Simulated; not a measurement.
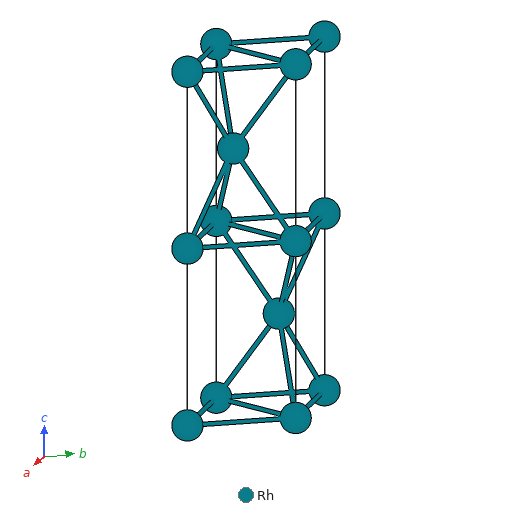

System: Rh, space group P6_3/mmc (No. 194). The picture shows the cell.

The given structure:
```xyz
4
Lattice="2.6888 0.0000 0.0000 -1.3444 2.3286 0.0000 0.0000 0.0000 8.7774" Properties=species:S:1:pos:R:3 pbc="T T T"
Rh    0.0000    0.0000    0.0000
Rh    0.0000    1.5524    2.1944
Rh    0.0000    0.0000    4.3887
Rh    1.3444    0.7762    6.5831
```

Computed with an electronic-structure code: one atom of a crystal moved along a line, all else fixed, by plane-wave density functional theory with PAW datasets, free energies less that of the undisturbed cell; scalar-relativistic. Level: r2SCAN, no spin polarisation.

```json
{"setting": "wave cutoff", "value": "500 eV"}
{"setting": "k mesh", "value": "24×24×6"}
{"setting": "occupations", "value": "Gaussian"}
{"setting": "smearing width", "value": "0.15 eV"}
{"setting": "k shift", "value": "(0, 0, 0) (mesh steps)"}
{"setting": "start", "value": "relaxed"}
{"setting": "moved atom", "value": "1"}
{"setting": "direction", "value": "(0, -0.8166, 0.5772) (Cartesian unit vector)"}
```

What does the calculation give for the energy change and force along the direction (sum over moved atoms) against displacement? The displacement takes the values −0.4500, −0.2250, 0.0000, 0.3375 Å.

The energy rises on both sides of the starting structure, which is therefore the lowest of these points. The energy change is 0.6796 eV/cell at displacement −0.4500 Å and 0.3751 eV/cell at 0.3375 Å; the lowest computed point is at displacement 0.0000 Å (0.0000 eV/cell), and no other minimum shows among the points. The force along the direction (sum over moved atoms) falls from 3.17 eV/Å at displacement −0.4500 Å to −2.27 eV/Å at 0.3375 Å, and changes sign near 0.00 Å.

```
displacement (Å)  energy change (eV/cell)  force along the direction (sum over moved atoms) (eV/Å)
         -0.4500                   0.6796                                                     3.17
         -0.2250                   0.1649                                                     1.48
          0.0000                   0.0000                                                     0.00
          0.3375                   0.3751                                                    -2.27
```

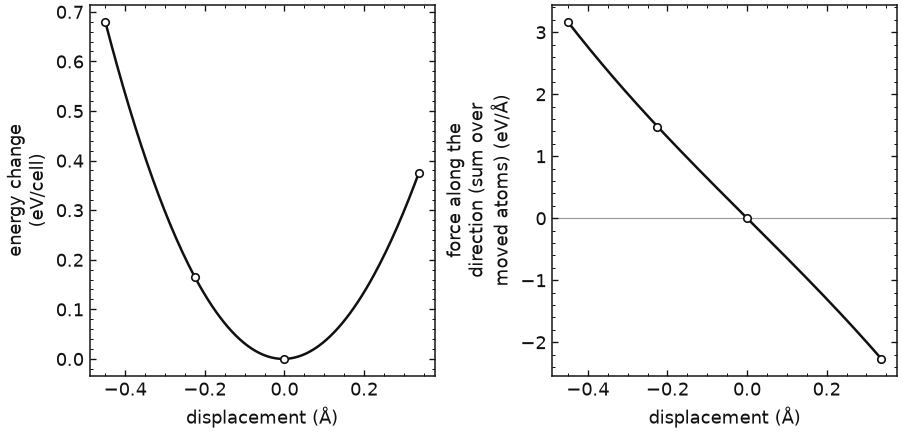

Run times: 4 of the runs behind this (r2SCAN single point; inputs of 4 atoms) needed 59 s to 5.9 min of wall time each, on one thread of Intel Xeon at 2.7 GHz. Launch command: `dft run input.yaml --threads 1 --pin off --max-ram 2560MiB --backend cpu --events-out ev --progress --plain --runs-dir out`. The hosts were shared, so the times are rough. The program was a development build.
